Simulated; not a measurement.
## Energy of CdS along a shift of atoms along one path

System: CdS (Cm, 2 atoms in the cell).
Method: DFT PBE, scalar-relativistic, plane waves, PAW, no spin polarisation.

The 7 runs differ only in the geometry, by a shift of atoms along one path in a fixed cell. The shift s is measured from run 4: S2 moves along the Cartesian direction (0.00, −0.71, −0.71). The structure derives from an entry of the Crystallography Open Database.

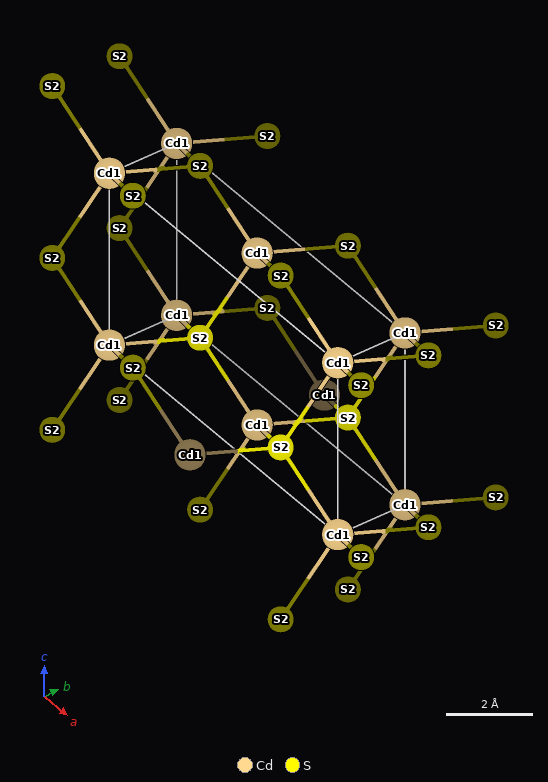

Figure 1. The structure of run 4 (ball-and-stick view of the cell 2 times as large as that of the calculation, set on its symmetry axes, seen slightly off an axis; neighbours outside the cell are drawn fainter; atoms are numbered from 1 in the order of the input). An atom can appear more than once, as a periodic image.

**Input of run 4**
```yaml
crystal:
  lattice:
    - [0.0, 2.91, 2.91]
    - [2.91, 0.0, 2.91]
    - [2.91, 2.91, 0.0]
  atoms:
    - { symbol: Cd, position: [0.0, 0.0, 0.0] }
    - { symbol: S, position: [0.7317755984, 0.75, 0.75] }
basis:
  ecutwfc: 420
kpoints:
  mp_grid: { grid: [8, 8, 8] }
hamiltonian:
  xc: pbe
scf:
  occupations: { method: gaussian, width: 0.05 }
output:
  forces: true
  stress: true
  eigenvalues: true
```

Command:
```bash
dft run input.yaml --threads 1 --pin off --max-ram 2560MiB --backend cpu --events-out ev --progress --plain --runs-dir out
```

Lattice vectors (Å) and fractional positions of run 4:
```
   0.000000    2.910000    2.910000
   2.910000    0.000000    2.910000
   2.910000    2.910000    0.000000
Cd  0.000000  0.000000  0.000000
S   0.731776  0.750000  0.750000
```

Run 6 differs from it as follows:
```diff
-    - { symbol: S, position: [0.7317755984, 0.75, 0.75] }
+    - { symbol: S, position: [0.6953267953, 0.75, 0.75] }
```

**Results, with one run withheld**

```csv
run,shift s of S2 (Å),"free energy per atom, from the lowest run given (meV)",pressure (GPa),gap on the mesh (eV),force along the path (eV/Å)
1,−0.3750,124.48,5.61,1.16,1.800
2,−0.2250,28.11,3.86,1.16,0.813
3,−0.0375,0.00,3.33,1.15,−0.196
4,0.0000,5.54,3.44,1.15,−0.396
5,0.0375,14.87,3.61,1.16,−0.600
6,0.1500,?,?,?,?
7,0.1875,93.32,5.05,1.16,−1.528
```

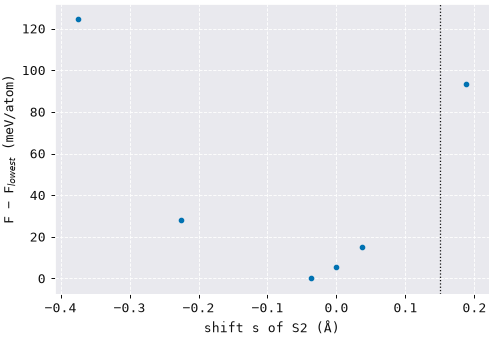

Figure 2. Free energy per atom of the runs given; the dotted line marks run 6.

Fit the runs given and predict run 6.

A cubic polynomial in the coordinate, fitted to the 6 runs given, misses them by at most 0.57 meV per atom. With x = s + 0.0687, it reads F = −2.6449 + 22.85 x + 1397.7 x² − 102.11 x³ (meV per atom). At run 6 it gives 68.14 meV per atom, and the run itself gives 67.08. The slope of the fit gives a force −dF/ds of −1.239 eV/Å along the path (summed over the atoms that move), and the printed forces give −1.274 eV/Å. The fit has its minimum at s = −0.0769 Å. The fit misses that run by 1.06 meV per atom.

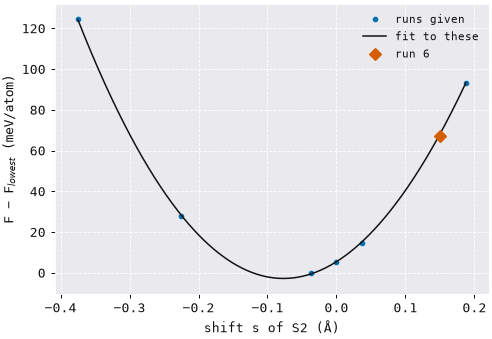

Figure 3. The fit and the withheld run.

**Output, shortened to warnings, some set-up lines, iterations and results (run 6)**
```
Basis set: ecut = 420 eV, 941 PW (Γ), exchange–correlation on 60×60×60 points (8 copies of the dense FFT grid, shifted against one another)
Symmetry: 2 space group operations
k-points: 150 of 512 (time reversal used)
Initial density: superposition of atomic densities (neutral atoms: chi_scale 0, normalization atom), corrected by the library's trained network
[...]
SCF iter   1: F=—  HF=-9157.662854 eV  |F-HF|=—  |Δ(HF+E_count)|=         —  Δρ=7.35e-4  dr2=3.60e-4  ethr=1.77e-3  ⟨swp⟩=5.5  Hψ=12615  notcnv=0
SCF iter   2: F=—  HF=-9157.663561 eV  |F-HF|=—  |Δ(HF+E_count)|=   7.07e-4  Δρ=3.64e-4  dr2=4.15e-5  ethr=1.39e-6  ⟨swp⟩=3.2  Hψ=6636  notcnv=0
SCF iter   3: F=—  HF=-9157.663604 eV  |F-HF|=—  |Δ(HF+E_count)|=   4.32e-5  Δρ=1.43e-4  dr2=5.29e-6  ethr=1.60e-7  ⟨swp⟩=2.0  Hψ=3781  notcnv=0
SCF iter   4: F=—  HF=-9157.663624 eV  |F-HF|=—  |Δ(HF+E_count)|=   2.02e-5  Δρ=5.52e-5  dr2=8.31e-7  ethr=2.03e-8  ⟨swp⟩=2.0  Hψ=3860  notcnv=0
SCF iter   5: F=-9157.663628 eV  HF=-9157.663628 eV  |F-HF|=1.78e-7  |Δ(HF+E_count)|=   3.90e-6  Δρ=1.19e-5  dr2=5.33e-8  ethr=3.20e-9  ⟨swp⟩=2.0  Hψ=3900  notcnv=0
SCF iter   6: F=-9157.663628 eV  HF=-9157.663628 eV  |F-HF|=6.58e-9  |Δ(HF+E_count)|=   1.95e-7  Δρ=3.24e-6  dr2=3.55e-9  ethr=2.05e-10  ⟨swp⟩=2.0  Hψ=9000  notcnv=0
SCF 1 converged in 6 iterations: F = -9157.663628 eV  dr2 = 3.55e-9
SCF converged after 6 iterations
Free energy (F): -9157.663628 eV
Harris-Foulkes:  -9157.663628 eV  (|F-HF|=6.58e-9)
Internal energy: -9157.663628 eV  (E = F + TS)
E sigma→0 (E₀):  -9157.663628 eV
Fermi energy:    7.633464 eV
--- Per-component energies (eV) ---
  E_band       = -505.888919
  E_kinetic    = 612.590064
  E_local      = -4008.352057  (includes V_loc(G=0)·N_el)
  E_nonlocal   = 62.072012
  E_hartree    = 1841.190216
  E_xc         = -274.226522
  E_vxc        = -309.559566  (∫ρ·V_xc dr)
  E_paw        = -4683.647461  (= ΣΔE_a)
  E_vpaw       = -545.019774  (= ΣTr[D̂ρ^β])
  E_aug_tail   = 0.000015  (compensation charges beyond the density's cutoff)
  E_ewald      = -2707.289896
  E_smearing   = -0.000000  (= −TS)
  E_closure    = 0.000000  (closes the sum)
  Σ components = -9157.663628   (vs F -9157.663628, Δ=0.00e0)
--- Forces (eV/Å), atoms counted from 1 ---
  atom   1  Cd     0.53466844    -0.90108038    -0.90108038
  atom   2  S     -0.53466633     0.90107808     0.90107808
  max |Σ_I F_I| component: 2.30e-6 eV/Å
--- Stress (GPa, compression-positive) ---
        5.207531      -4.012762      -4.012762
       -4.012762       4.258671       1.648767
       -4.012762       1.648767       4.258671
  P = ⅓ Tr σ = 4.5750 GPa (45.750 kbar)
```

Time and hardware: 7 timed runs behind this (PBE single point; inputs of 2 atoms) took 9.6 to 9.8 s of wall time each (median 9.8 s), on one thread of Arm Neoverse V1. The hosts were shared, so the times are rough. The program was a development build.
